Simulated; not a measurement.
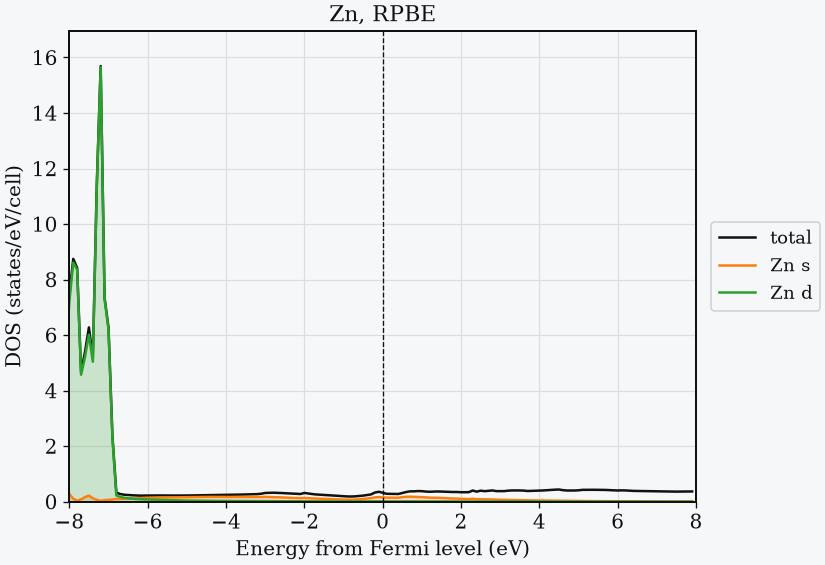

Density of states of bcc Zn, space group Im-3m (No. 229), 1 atom in the primitive cell (cubic a = 3.138 Å). Level of theory: RPBE, all-electron LAPW, collinear spin, ferromagnetic start that ends with little or no moment, no spin-orbit coupling, 12×12×12 k mesh in the self-consistent step, cold smearing of 0.025 eV. Energies are counted from the Fermi level. The partial curves are projected on atomic shells; they sum to less than the total at higher energies, where shells that weren't projected contribute.

It is a metal. The density of states at the Fermi level is about 0.31 per eV and cell (mean within 0.25 eV). The tallest peak in the window is at −7.2 eV; by projected weight it is Zn d almost alone.

The density of states comes from the program's own step for it, whose mesh and broadening can differ from those of the self-consistent step. This isn't the form of Zn at room conditions, which is hcp.

Timing: the run behind this took 22 s of wall time on one thread of Intel Xeon Platinum 8488C (Sapphire Rapids), with a peak memory of 0.37 GiB. The host was shared, so the time is rough. The program was a development build.
